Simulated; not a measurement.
**Run report: SiC, single-point calculation (part 1 of 2)**

SiC (slab, 8 atoms in the cell), computed with DFT, PBEsol, plane waves, PAW, spin-polarised.

The structure derives from an entry of the Crystallography Open Database. Some settings of this run were made unusual or wrong on purpose.

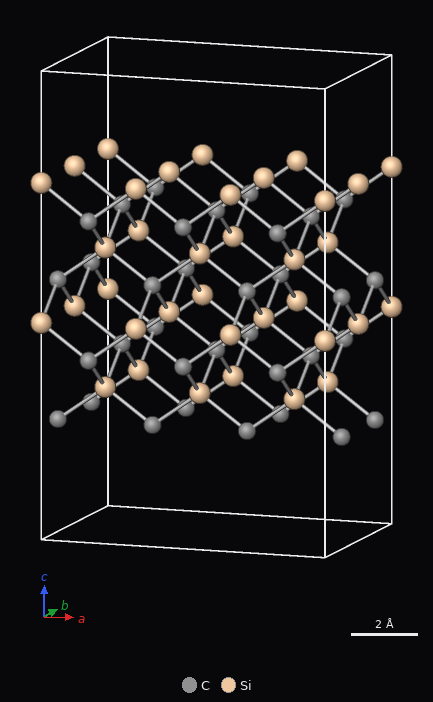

*The input geometry (ball-and-stick view of the 3 × 2 repeat of the cell, with the vacuum cut short, seen slightly off an axis). An atom can appear more than once, as a periodic image.*

Near neighbours in the periodic cell (some may lie outside the picture): C has 2 Si at 1.89 Å; Si has 4 C at 1.88 to 1.89 Å; C has 4 Si at 1.88 to 1.90 Å; Si has 2 C at 1.90 Å.

**Input file**
```yaml
crystal:
  lattice:
    - [3.0806203182, 0.0, 0.0]
    - [0.0, 3.0806203182, 0.0]
    - [0.0, 0.0, 24.6241463104]
  atoms:
    - { symbol: C, position: [0.0, 0.5, 0.3451896319] }
    - { symbol: Si, position: [0.5, 0.5, 0.3894211656] }
    - { symbol: C, position: [0.5, 0.0, 0.4336526994] }
    - { symbol: Si, position: [0.0, 0.0, 0.4778842331] }
    - { symbol: C, position: [0.0, 0.5, 0.5223241378] }
    - { symbol: Si, position: [0.5, 0.5, 0.5663942705] }
    - { symbol: C, position: [0.5, 0.0, 0.6104065007] }
    - { symbol: Si, position: [0.0, 0.0, 0.6554384419] }
basis:
  ecutwfc: 420
kpoints:
  mp_grid: { grid: [9, 9, 1] }
hamiltonian:
  xc: pbesol
scf:
  occupations: { method: gaussian, width: 0.05 }
  max_iter: 75
output:
  forces: true
  eigenvalues: true
efield:
  axis: 3
  dipole_correction: true
  ramp_width: 0.04
magnetization:
  spin_polarized: true
  initial_magnetization: 1
```

Machine: 2 threads of Intel Xeon (Granite Rapids), 32 GiB of memory available, shared host.

Command:
```bash
dft run input.yaml --threads 2 --pin off --max-ram 5120MiB --backend cpu --events-out ev --progress --plain --runs-dir out
```

**Log**
```
Engine: dft, x86_64-unknown-linux-gnu
Pseudopotentials: kind: paw
Pseudopotential: C, paw, valence charge 4, recommended cutoff 420 eV (normal), C.paw
Pseudopotential: Si, paw, valence charge 4, recommended cutoff 420 eV (normal), Si.paw
Functional definition: PBEsol
  exchange = pbesol_x
  correlation = pbesol_c
Crystal: 8 atoms, lattice volume = 233.689 Å³
Basis set: ecut = 420 eV, 4587 PW (Γ), exchange–correlation on 48×48×360 points (8 copies of the dense FFT grid, shifted against one another)
Bands: 25, of which v1, the nominal top of the filled ones, is band 16 counted from 1 (15 counted from 0)
Symmetry: 4 space group operations
k-points: 25 of 81
Non-local potential: C, projectors of the file, l = 0: 2, l = 1: 2, l = 2: 1
Non-local potential: Si, projectors of the file, l = 0: 2, l = 1: 2, l = 2: 2
PAW form: soft (Blöchl's): semilocal exchange-correlation on the pseudo side does not see the compensation charge
PAW frozen core: C, regenerated for the run's functional, and the local potential with it (the file was generated under x = pbe(κ = 0.804, μ = 0.2195149727645171), c = pbe(β = 0.06672455060314922))
PAW frozen core: Si, regenerated for the run's functional, and the local potential with it (the file was generated under x = pbe(κ = 0.804, μ = 0.2195149727645171), c = pbe(β = 0.06672455060314922))
PAW one-centre angular grid: C, 110 points (default); XC on 64 Gauss nodes
PAW one-centre angular grid: Si, 110 points (default); XC on 64 Gauss nodes
Initial density: superposition of atomic densities (neutral atoms: chi_scale 0, normalization atom)
Starting moments: Σ|m| = 1 μB on 8 of 8 sites
Initial wavefunctions: pseudopotential atomic-orbital guess
Functional: x = pbesol(κ = 0.804, μ = 0.12345679012345678), c = pbesol(β = 0.046)
```
